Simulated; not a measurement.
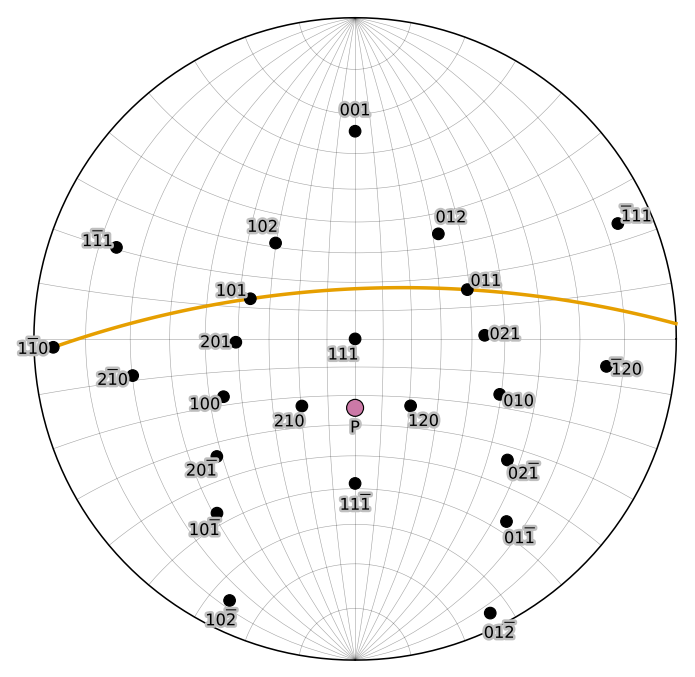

For Rb2P3, the geometry relaxed with DFT, PAW plane waves, r2scan: stereographic projection of plane normals (upper hemisphere) centred on (1 1 1). All values are computed from the atomic coordinates in the standard setting (tolerance 0.002 Å).

a = 8.984 Å, b = 9.613 Å, c = 14.587 Å, α = 90.00°, β = 90.00°, γ = 90.00°.

**Index the pole marked P.**

P is (1 1 0), 24.2° from the centre.

**Which zone does the coloured great circle trace?**

The zone [1 1 −1]: its poles satisfy h + k − l = 0.

**What is the angle between the normals of (1 0 0) and (0 1 2), and what are their d_hkl = 1/|g|?**

90.0°; d = 8.984 Å and 5.810 Å.

The run behind this (10 atoms in its input) needed 90 s of wall time on 2 threads (processor not recorded). The program was a development build.
